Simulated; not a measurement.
**Geometry relaxation, with input and output: Al8CuP8 (part 1 of 5)**

Al8CuP8 (slab, 17 atoms in the cell), computed with DFT PBE+D3(BJ), scalar-relativistic, plane waves, PAW.

The structure derives from a Materials Project entry. The run did not end well. The input holds or restrains some coordinates. It belongs to a series of runs on one base structure; here: Cu put at a bridge Al-P site.

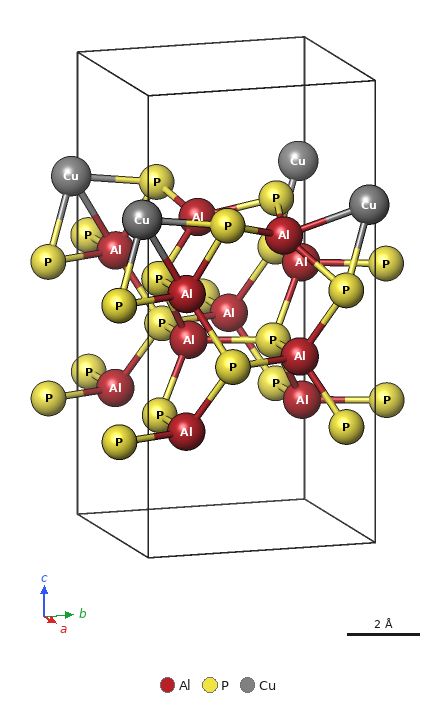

The starting structure (ball-and-stick view of the cell of the calculation, with the vacuum cut short, seen slightly off an axis; bonded neighbours outside the cell are drawn too).

**What the run reported**

| quantity | value |
| --- | --- |
| outcome | stopped at the time limit |
| hardware | 2 threads of Intel Xeon @ 2.70GHz, 189 GiB of memory available, shared host |
| wall time | 18 min (CPU time 35 min) |
| peak memory | 1.9 GiB |

**Diagnosis**

The run was cut off by its time limit, so the output is incomplete. The program warns: a screening estimate came out negative during mixing; starting moments were lost or changed.

**The input**
```yaml
crystal:
  lattice:
    - [6.3209747516, 0.0, 0.0]
    - [0.0, 6.6646784163, 0.0]
    - [0.0, 0.0, 24.7717808166]
  atoms:
    - { symbol: Al, position: [0.9998097188, 0.1666666667, 0.3431323756] }
    - { symbol: Al, position: [0.4998097188, 0.8333333333, 0.3431323756] }
    - { symbol: P, position: [0.6251902812, 0.1666666667, 0.3431323756] }
    - { symbol: P, position: [0.1251902812, 0.8333333333, 0.3431323756] }
    - { symbol: Al, position: [0.9998097188, 0.6666666667, 0.4207984487] }
    - { symbol: Al, position: [0.4998097188, 0.3333333333, 0.4207984487] }
    - { symbol: P, position: [0.6251902812, 0.6666666667, 0.4207984487] }
    - { symbol: P, position: [0.1251902812, 0.3333333333, 0.4207984487] }
    - { symbol: Al, position: [0.9959836872, 0.1696078938, 0.501025831] }
    - { symbol: Al, position: [0.4959836872, 0.8303921062, 0.501025831] }
    - { symbol: P, position: [0.619667532, 0.165856738, 0.4998450537] }
    - { symbol: P, position: [0.119667532, 0.834143262, 0.4998450537] }
    - { symbol: Al, position: [0.9523232962, 0.6117353648, 0.5584856864] }
    - { symbol: Al, position: [0.4523232962, 0.3882646352, 0.5584856864] }
    - { symbol: P, position: [0.6094551433, 0.6856647871, 0.5828637771] }
    - { symbol: P, position: [0.1094551433, 0.3143352129, 0.5828637771] }
    - { symbol: Cu, position: [1.0308892198, 0.9630352889, 0.5917448503], spin: 1.0 }
basis:
  ecutwfc: 420
kpoints:
  mp_grid: { grid: [4, 4, 1] }
hamiltonian:
  xc: pbe
  dispersion: d3bj
scf:
  occupations: { method: gaussian, width: 0.05 }
output:
  forces: true
  eigenvalues: true
  populations: true
  write_density: true
  write_potential: true
  elf: true
  volumetric_format: npy
magnetization:
  spin_polarized: true
relax:
  adjacent_minimum: "off"
  f_tol: 0.03
  max_steps: 70
  constraints: [{ sites: [0, 1, 2, 3, 4, 5, 6, 7] }]
efield:
  axis: 3
  dipole_correction: true
  ramp_width: 0.04
```

Launch command:
```bash
dft run input.yaml --threads 2 --pin off --max-ram 5120MiB --backend cpu --events-out ev --progress --plain --runs-dir out
```

**The program's output**
```
Engine: dft, x86_64-unknown-linux-gnu
Pseudopotentials: kind: paw
Pseudopotential: Al, paw, valence charge 3, recommended cutoff 420 eV (normal), Al.paw
Pseudopotential: P, paw, valence charge 5, recommended cutoff 420 eV (normal), P.paw
Pseudopotential: Cu, paw, valence charge 19, recommended cutoff 420 eV (normal), Cu.paw
Functional definition: PBE
  parameter kappa = 0.804
  parameter beta = 0.06672455060314922
  exchange = pbe_x(kappa = kappa, mu = beta*pi^2/3)
  correlation = pbe_c(beta = beta)
Crystal: 17 atoms, lattice volume = 1043.567 Å³
Basis set: ecut = 420 eV, 20417 PW (Γ), exchange–correlation on 90×90×360 points (8 copies of the dense FFT grid, shifted against one another)
Bands: 59, of which v1, the nominal top of the filled ones, is band 42 counted from 1 (41 counted from 0)
Symmetry: 1 space group operations
k-points: 10 of 16 (time reversal used)
Non-local potential: Al, projectors of the file, l = 0: 2, l = 1: 2, l = 2: 1
Non-local potential: P, projectors of the file, l = 0: 2, l = 1: 2, l = 2: 2
Non-local potential: Cu, projectors of the file, l = 0: 3, l = 1: 2, l = 2: 3, l = 3: 1
PAW form: soft (Blöchl's): semilocal exchange-correlation on the pseudo side does not see the compensation charge
PAW one-centre angular grid: Al, 110 points (default); XC on 64 Gauss nodes
PAW one-centre angular grid: P, 110 points (default); XC on 64 Gauss nodes
PAW one-centre angular grid: Cu, 590 points (default); XC on 64 Gauss nodes
Initial density: superposition of atomic densities (neutral atoms: chi_scale 0, normalization atom)
Starting moments: Σ|m| = 1 μB on 1 of 17 sites
Initial wavefunctions: pseudopotential atomic-orbital guess
Functional: x = pbe(κ = 0.804, μ = 0.2195149727645171), c = pbe(β = 0.06672455060314922)
SCF iter   1: F=—  HF=-16983.104968 eV  |F-HF|=—  |Δ(HF+E_count)|=         —  Δρ=3.15e-2 (↑3.15e-2 ↓2.18e-2)  dr2=3.76e1  dr2_m=3.54e-1  M=0.634 μB ∫|m|=0.907 μB  β_m=0.30  ethr=3.10e-3  p=-0.000 e·Å  D=-6.11e-7 V/Å  ΔV_dip=0.00 eV  dr2_dipole=1.61e-1  V_vac-E_F(+/−)=5.22/5.22 eV  ⟨swp⟩=9.8  Hψ=6973  notcnv=0  defer=52
efield: sawtooth ramp at fractional position 0.9474 (placed from the atoms, in the widest stretch of the axis that holds none; the zero of the levels goes with the place), width 0.0400; the density the first Hamiltonian is built on has a dipole p = -0.000 e·Å; the dipole correction subtracts the counter field D = -6.11e-7 V/Å, which shifts the + side's vacuum level by +0.00 eV against the − side's; the planar-averaged density in the ramp window peaks in size at 1.3e-6 e/Å³
preconditioner: auto → Resta (q_TF=auto, 1.789 Å⁻¹)  ε∞=2.7  [insulator: Δε(μ)=0.069 eV  Ē_g=7.705 eV  σ=0.050 eV  W_gap=0.66  n_scr=94 (ndim 8)  ℏωp=10.0 eV  f_vac=0.582  D(μ)=3.92/eV (n_scr^D=6)  ε∞_Penn≈2.7  vacuum switching on, ρ_ref=4.3e-3 e/Å³]
spin=Collinear: Resta preconditioning applied to the charge; magnetization (m = ρ↑ − ρ↓) channel mixes plain (no charge-response kernel on spin).
SCF iter   2: F=—  HF=-16981.080919 eV  |F-HF|=—  |Δ(HF+E_count)|=    2.02e0  Δρ=3.06e-2 (↑9.91e-3 ↓3.06e-2)  dr2=1.42e1  dr2_m=1.53e0  M=0.200 μB ∫|m|=0.215 μB  β_m=0.30  ethr=3.10e-3  p=0.154 e·Å  D=2.67e-2 V/Å  ΔV_dip=-0.66 eV  dr2_dipole=7.36e-1  V_vac-E_F(+/−)=4.92/5.58 eV  ⟨swp⟩=4.3  Hψ=3176  notcnv=0  defer=216  κ⁻¹=1.0e0(r=1)
preconditioner: auto → LDOS  [metal: Δε(μ)=0.006 eV  Ē_g=8.216 eV  σ=0.050 eV  W_gap=0.07  n_scr=94 (ndim 8)  ℏωp=10.0 eV  f_vac=0.584  D(μ)=5.65/eV (n_scr^D=12)]
spin=Collinear: LDOS preconditioning applied to the charge; magnetization (m = ρ↑ − ρ↓) channel mixes plain (no charge-response kernel on spin).
SCF iter   3: F=—  HF=-16977.988214 eV  |F-HF|=—  |Δ(HF+E_count)|=    3.09e0  Δρ=1.30e-2 (↑8.57e-3 ↓1.30e-2)  dr2=2.98e0  dr2_m=6.81e-1  M=0.234 μB ∫|m|=0.265 μB  β_m=0.30  ethr=3.10e-3  p=-0.014 e·Å  D=-2.40e-3 V/Å  ΔV_dip=0.06 eV  dr2_dipole=1.03e-1  V_vac-E_F(+/−)=4.75/4.69 eV  ⟨swp⟩=3.2  Hψ=2435  notcnv=0  defer=231  κ⁻¹=2.5e-2(r=2)
SCF iter   4: F=—  HF=-16977.503467 eV  |F-HF|=—  |Δ(HF+E_count)|=   4.85e-1  Δρ=1.07e-2 (↑1.07e-2 ↓3.10e-3)  dr2=1.26e0  dr2_m=3.20e-1  M=0.223 μB ∫|m|=0.267 μB  β_m=0.30  ethr=3.10e-3  p=-0.135 e·Å  D=-2.33e-2 V/Å  ΔV_dip=0.58 eV  dr2_dipole=1.11e-1  V_vac-E_F(+/−)=4.48/3.90 eV  ⟨swp⟩=3.5  Hψ=2268  notcnv=0  defer=239  κ⁻¹=2.8e-3(r=3)
SCF iter   5: F=—  HF=-16977.386163 eV  |F-HF|=—  |Δ(HF+E_count)|=   1.17e-1  Δρ=6.44e-3 (↑3.77e-3 ↓6.44e-3)  dr2=2.85e-1  dr2_m=2.12e-1  M=0.181 μB ∫|m|=0.208 μB  β_m=0.30  ethr=1.52e-3  p=-0.080 e·Å  D=-1.39e-2 V/Å  ΔV_dip=0.35 eV  dr2_dipole=5.17e-3  V_vac-E_F(+/−)=4.37/4.03 eV  ⟨swp⟩=2.2  Hψ=1579  notcnv=0  defer=238  κ⁻¹=1.7e-3(r=4)
SCF iter   6: F=—  HF=-16977.379727 eV  |F-HF|=—  |Δ(HF+E_count)|=   6.44e-3  Δρ=5.00e-3 (↑2.16e-3 ↓5.00e-3)  dr2=1.13e-1  dr2_m=1.17e-1  M=0.169 μB ∫|m|=0.192 μB  β_m=0.30  ethr=3.43e-4  p=-0.075 e·Å  D=-1.30e-2 V/Å  ΔV_dip=0.32 eV  dr2_dipole=9.61e-4  V_vac-E_F(+/−)=4.26/3.94 eV  ⟨swp⟩=2.4  Hψ=1462  notcnv=0  defer=236  κ⁻¹=1.5e-4(r=5)
SCF iter   7: F=—  HF=-16977.374664 eV  |F-HF|=—  |Δ(HF+E_count)|=   5.06e-3  Δρ=2.78e-3 (↑2.78e-3 ↓2.44e-3)  dr2=2.49e-2  dr2_m=6.24e-2  M=0.171 μB ∫|m|=0.191 μB  β_m=0.67  ethr=1.36e-4  p=-0.083 e·Å  D=-1.44e-2 V/Å  ΔV_dip=0.36 eV  dr2_dipole=4.03e-3  V_vac-E_F(+/−)=4.23/3.87 eV  ⟨swp⟩=2.0  Hψ=1437  notcnv=0  defer=236
Mixer restart at iter 7: flushing history
spin-set hold released at iteration 7 (site moments contracting): the magnetisation degrees of freedom join the quasi-Newton model from the next iteration; the mixer history was flushed
SCF iter   8: F=—  HF=-16977.377016 eV  |F-HF|=—  |Δ(HF+E_count)|=   2.35e-3  Δρ=1.21e-3 (↑8.92e-4 ↓1.21e-3)  dr2=1.76e-2  dr2_m=8.90e-3  M=0.165 μB ∫|m|=0.183 μB  β_m=0.44  ethr=2.99e-5  p=-0.080 e·Å  D=-1.39e-2 V/Å  ΔV_dip=0.34 eV  dr2_dipole=2.47e-3  V_vac-E_F(+/−)=4.22/3.87 eV  ⟨swp⟩=2.2  Hψ=1741  notcnv=0  defer=227
density mixer auto → msr1: a metal under ldos (density of states about μ 0.46 of a free-electron gas's, 94 screened modes)
SCF iter   9: F=—  HF=-16977.381082 eV  |F-HF|=—  |Δ(HF+E_count)|=   4.07e-3  Δρ=7.45e-4 (↑5.36e-4 ↓7.45e-4)  dr2=1.67e-2  dr2_m=1.45e-4  M=0.157 μB ∫|m|=0.172 μB  β_m=0.47  ethr=2.13e-5  p=-0.073 e·Å  D=-1.26e-2 V/Å  ΔV_dip=0.31 eV  dr2_dipole=1.85e-3  V_vac-E_F(+/−)=4.19/3.87 eV  ⟨swp⟩=2.0  Hψ=1564  notcnv=0  defer=227
SCF iter  10: F=—  HF=-16977.382198 eV  |F-HF|=—  |Δ(HF+E_count)|=   1.12e-3  Δρ=6.06e-4 (↑6.06e-4 ↓2.48e-4)  dr2=8.37e-3  dr2_m=4.78e-4  M=0.154 μB ∫|m|=0.169 μB  β_m=0.53  ethr=2.01e-5  p=-0.071 e·Å  D=-1.23e-2 V/Å  ΔV_dip=0.31 eV  dr2_dipole=6.21e-4  V_vac-E_F(+/−)=4.18/3.88 eV  ⟨swp⟩=2.0  Hψ=1892  notcnv=0  defer=227
SCF iter  11: F=—  HF=-16977.383003 eV  |F-HF|=—  |Δ(HF+E_count)|=   8.05e-4  Δρ=2.62e-4 (↑2.62e-4 ↓1.35e-4)  dr2=2.51e-3  dr2_m=8.57e-5  M=0.152 μB ∫|m|=0.166 μB  β_m=0.65  ethr=1.01e-5  p=-0.067 e·Å  D=-1.16e-2 V/Å  ΔV_dip=0.29 eV  dr2_dipole=2.51e-4  V_vac-E_F(+/−)=4.17/3.88 eV  ⟨swp⟩=1.5  Hψ=1258  notcnv=0  defer=227
SCF iter  12: F=—  HF=-16977.383163 eV  |F-HF|=—  |Δ(HF+E_count)|=   1.60e-4  Δρ=9.81e-5 (↑9.81e-5 ↓4.84e-5)  dr2=3.21e-4  dr2_m=1.11e-5  M=0.151 μB ∫|m|=0.166 μB  β_m=0.56  ethr=3.02e-6  p=-0.063 e·Å  D=-1.09e-2 V/Å  ΔV_dip=0.27 eV  dr2_dipole=2.52e-5  V_vac-E_F(+/−)=4.16/3.89 eV  ⟨swp⟩=2.4  Hψ=1639  notcnv=0  defer=227
SCF iter  13: F=—  HF=-16977.383148 eV  |F-HF|=—  |Δ(HF+E_count)|=   1.42e-5  Δρ=2.40e-5 (↑2.40e-5 ↓1.83e-5)  dr2=3.23e-5  dr2_m=7.65e-7  M=0.151 μB ∫|m|=0.166 μB  β_m=0.57  ethr=3.87e-7  p=-0.061 e·Å  D=-1.07e-2 V/Å  ΔV_dip=0.26 eV  dr2_dipole=2.06e-7  V_vac-E_F(+/−)=4.15/3.89 eV  ⟨swp⟩=2.3  Hψ=1581  notcnv=0  defer=227
SCF iter  14: F=—  HF=-16977.383151 eV  |F-HF|=—  |Δ(HF+E_count)|=   2.49e-6  Δρ=1.16e-5 (↑1.11e-5 ↓1.16e-5)  dr2=9.22e-6  dr2_m=1.08e-7  M=0.151 μB ∫|m|=0.166 μB  β_m=0.74  ethr=2.71e-8  p=-0.061 e·Å  D=-1.06e-2 V/Å  ΔV_dip=0.26 eV  dr2_dipole=2.68e-7  V_vac-E_F(+/−)=4.15/3.89 eV  ⟨swp⟩=29.2  Hψ=14531  notcnv=0
SCF iter  15: F=-16977.383151 eV  HF=-16977.383154 eV  |F-HF|=3.22e-6  |Δ(HF+E_count)|=   3.20e-6  Δρ=8.63e-6 (↑8.63e-6 ↓8.02e-6)  dr2=4.89e-6  dr2_m=1.18e-8  M=0.152 μB ∫|m|=0.166 μB  ethr=1.11e-8  p=-0.061 e·Å  D=-1.07e-2 V/Å  ΔV_dip=0.26 eV  dr2_dipole=2.16e-7  V_vac-E_F(+/−)=4.15/3.89 eV  ⟨swp⟩=15.3  Hψ=10127  notcnv=0
SCF 1 converged in 15 iterations: F = -16977.383151 eV  dr2 = 4.89e-6
  greatest PAW one-centre occupation: 1.000 electrons in one spin orbital (limit 2), on the Cu atom at site 16 (counted from 0), in its partial waves of l = 0
relax step   1: F+E_penalty+E_count = -16977.38315087 eV  Δ(F+E_penalty+E_count) = +0.000e0 eV  max|allowed force component| = 6.790e-1 eV/Å  Δτ_max = 0.0000 Å  (15 SCF iters, dr2 threshold 2.25e-5 eV, accepted)
Initial density: handed on by an earlier stage of this run
Starting moments: Σ|m| = 1 μB on 1 of 17 sites; this step starts from the density that it was given
Initial wavefunctions: those handed on with the density
iter 1 solved again at ethr=3.28e-5 eV; its pass at ethr=3.10e-3 eV (dr2=2.73e-2 eV) is discarded
```
